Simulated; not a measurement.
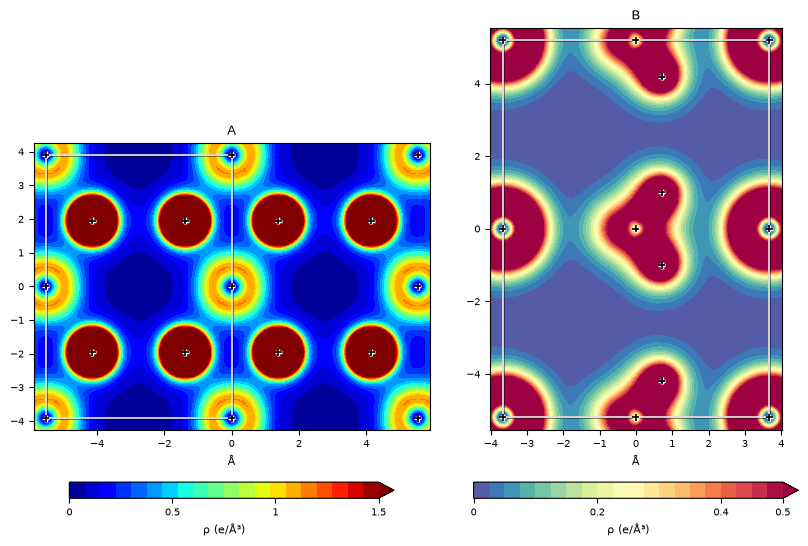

The valence pseudo-density of 2 systems, each on a plane through atoms (crosses mark nuclei in the plane).

Theory: DFT, PBE0, plane waves, PAW.

System 1: Cu₂S, the (101) plane of the conventional cell. Space group Fm-3m; started from the antifluorite prototype, which need not be the ambient phase; computed pressure about 3 GPa in this cell; computed without spin polarisation.

System 2: CsBH₄, the (011) plane of the conventional cell. Space group F-43m; a cell that goes back to a database of computed crystals (as listed there, or changed since), not necessarily the ambient phase; started from the database structure prototype, which need not be the ambient phase.

```xyz
24
Lattice="7.3350 0.0000 0.0000 0.0000 0.0000 -7.3350 0.0000 7.3350 0.0000" Properties=species:S:1:pos:R:3 pbc="T T T"
Cs    3.6675    0.0000   -3.6675
Cs    0.0000    3.6675   -3.6675
Cs    0.0000    0.0000    0.0000
Cs    3.6675    3.6675    0.0000
B     0.0000    0.0000   -3.6675
B     3.6675    3.6675   -3.6675
B     3.6675    0.0000    0.0000
B     0.0000    3.6675    0.0000
H     4.3755    0.7080   -6.6271
H     0.7080    4.3755   -6.6271
H     0.7080    0.7080   -2.9595
H     4.3755    4.3755   -2.9595
H     4.3755    2.9595   -4.3755
H     0.7080    6.6271   -4.3755
H     0.7080    2.9595   -0.7080
H     4.3755    6.6271   -0.7080
H     6.6271    2.9595   -6.6271
H     2.9595    6.6271   -6.6271
H     2.9595    2.9595   -2.9595
H     6.6271    6.6271   -2.9595
H     6.6271    0.7080   -4.3755
H     2.9595    4.3755   -4.3755
H     2.9595    0.7080   -0.7080
H     6.6271    4.3755   -0.7080
```

### Which map belongs to which system?

Panel A is system 1, Cu₂S: the plane holds S and Cu. Cu–S (2.39 Å): ρ is about 0.43 e/Å³ halfway. Panel B is system 2, CsBH₄: the plane holds Cs, B and H. B–H (1.23 Å): ρ is about 1.1 e/Å³ halfway.

Of two timed runs behind this (PBE0 single point; inputs of 3 to 6 atoms), the shorter took 30 s of wall time and the longer 82 s, on 2 to 4 threads of Arm Neoverse V1. Launch command of the longer: `dft run input.yaml --threads 2 --pin off --max-ram 2211MiB --backend cpu --events-out ev --progress --plain --runs-dir out`. The hosts were shared, so the times are rough. The program was a development build.
